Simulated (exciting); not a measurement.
# GaCo: 7 runs along one coordinate

System: GaCo (2 atoms in the cell).
Method: Kohn-Sham DFT of a periodic cell, PBE, all-electron LAPW+lo, shipped species files, spin-polarised (exciting sodium).

The 7 runs differ only in the geometry, by an even scaling of the cell at fixed fractional positions. The structure derives from an entry of the Crystallography Open Database.

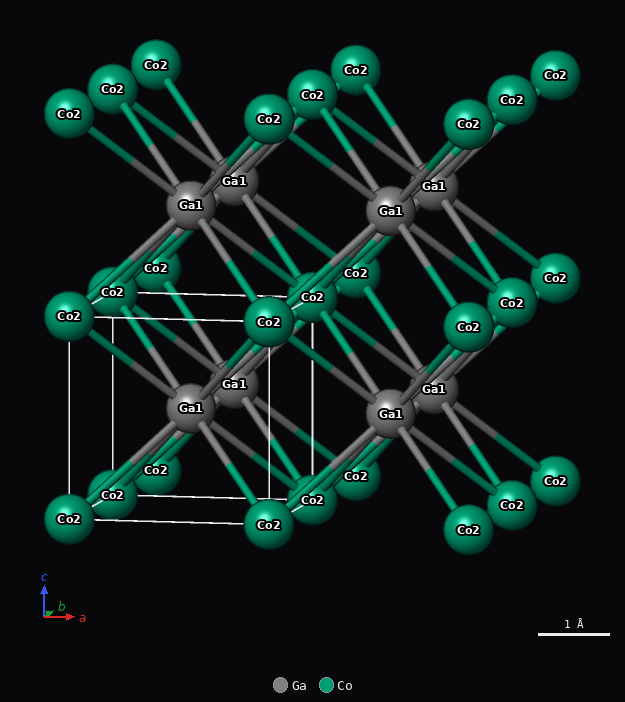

Figure 1. The structure of run 4 (ball-and-stick view of the cell of the calculation, repeated 2 × 2 × 2, seen slightly off an axis; atoms are numbered from 1 in the order of the input).

## Input of run 4
```
<input>
  <title>GaCo</title>
  <structure speciespath="./" tshift="false">
    <crystal scale="1">
      <basevect>5.438631786673 0.000000000000 0.000000000000</basevect>
      <basevect>0.000000000000 5.438631786673 0.000000000000</basevect>
      <basevect>0.000000000000 0.000000000000 5.438631786673</basevect>
    </crystal>
    <species speciesfile="Ga.xml" rmt="2">
      <atom coord="0.500000000000 0.500000000000 0.500000000000" bfcmt="0 0 0"/>
    </species>
    <species speciesfile="Co.xml" rmt="2">
      <atom coord="0.000000000000 0.000000000000 0.000000000000" bfcmt="0 0 -8"/>
    </species>
  </structure>
  <groundstate do="fromscratch" ngridk="9 9 9" rgkmax="9" gmaxvr="14" lmaxapw="10" lmaxmat="10" lmaxvr="8" xctype="GGA_PBE" stype="Fermi Dirac" swidth="0.00183747" nempty="24" ValenceRelativity="iora*" epsengy="1e-05" epspot="1e-05" maxscl="90" tforce="true" outputlevel="normal">
    <spin reducebf="0.5"/>
  </groundstate>
  <properties>
    <chargedensityplot>
      <plot3d>
        <box grid="15 15 15">
          <origin coord="0 0 0"/>
          <point coord="1 0 0"/>
          <point coord="0 1 0"/>
          <point coord="0 0 1"/>
        </box>
      </plot3d>
    </chargedensityplot>
    <elfplot>
      <plot3d>
        <box grid="15 15 15">
          <origin coord="0 0 0"/>
          <point coord="1 0 0"/>
          <point coord="0 1 0"/>
          <point coord="0 0 1"/>
        </box>
      </plot3d>
    </elfplot>
    <exccplot>
      <plot3d>
        <box grid="15 15 15">
          <origin coord="0 0 0"/>
          <point coord="1 0 0"/>
          <point coord="0 1 0"/>
          <point coord="0 0 1"/>
        </box>
      </plot3d>
    </exccplot>
  </properties>
</input>
```

Command:
```bash
OMP_NUM_THREADS=1 exciting_smp
```

Lattice vectors (Å) and fractional positions of run 4:
```
   2.878000    0.000000    0.000000
   0.000000    2.878000    0.000000
   0.000000    0.000000    2.878000
Ga  0.500000  0.500000  0.500000
Co  0.000000  0.000000  0.000000
```

Run 5 has the same physical settings and fractional positions; its lattice vectors (Å) are:
```
   2.897060    0.000000    0.000000
   0.000000    2.897060    0.000000
   0.000000    0.000000    2.897060
```

## Results, with one run withheld

```csv
run,volume per atom (Å³),"free energy per atom, from the lowest run given (meV)"
1,11.204,30.41
2,11.442,13.81
3,11.681,3.93
4,11.919,0.00
5,12.157,?
6,12.396,7.80
7,12.634,18.38
```

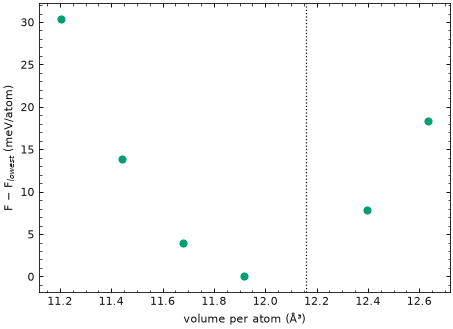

Figure 2. Free energy per atom of the runs given; the dotted line marks run 5.

What should run 5 give?

A cubic polynomial in V^(−2/3) (the Birch–Murnaghan form), fitted to the 6 runs given, misses them by at most 0.03 meV per atom. With x = V^(−2/3) − 0.19227 Å⁻², it reads F = 0.44513 + 942.26 x + 4.093e+05 x² + 5.7071e+05 x³ (meV per atom). At run 5 it gives 1.49 meV per atom, and the run itself gives 1.60. The fit has its minimum at 11.969 Å³ per atom, where V d²F/dV² gives 177 GPa: the bulk modulus at this level, since symmetry fixes the shape and the positions.

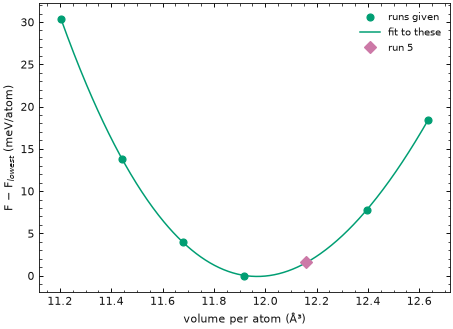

Figure 3. The fit and the withheld run.

## Some lines of the output (run 5)
```
[...]
 Total energy                               :     -3337.62020429
 Fermi energy                               :         0.37120231
 DOS at Fermi energy (states/Ha/cell)       :        35.96805071
 Absolute change in total energy   (target) :  0.206617E-04  ( 0.100000E-04)
 Total energy                               :     -3337.62020604
 Fermi energy                               :         0.37120230
 DOS at Fermi energy (states/Ha/cell)       :        35.96806579
 Absolute change in total energy   (target) :  0.175448E-05  ( 0.100000E-04)
 Total energy                               :     -3337.62020283
 DOS at Fermi energy (states/Ha/cell)       :        35.96803528
 Absolute change in total energy   (target) :  0.321424E-05  ( 0.100000E-04)
 Total energy                               :     -3337.62020267
 Fermi energy                               :         0.37120229
 DOS at Fermi energy (states/Ha/cell)       :        35.96802912
```

Notes: Points of doubt noted for this run: forces with spin.

Wall-clock times with 2 atoms in the input: PBE equation of state (6 runs), 91 s to 3.6 min each; PBE single point, 3.4 min. They ran on one thread of Arm Neoverse V2. This isn't a like-for-like benchmark. The hosts were shared with other jobs, which can slow a run.
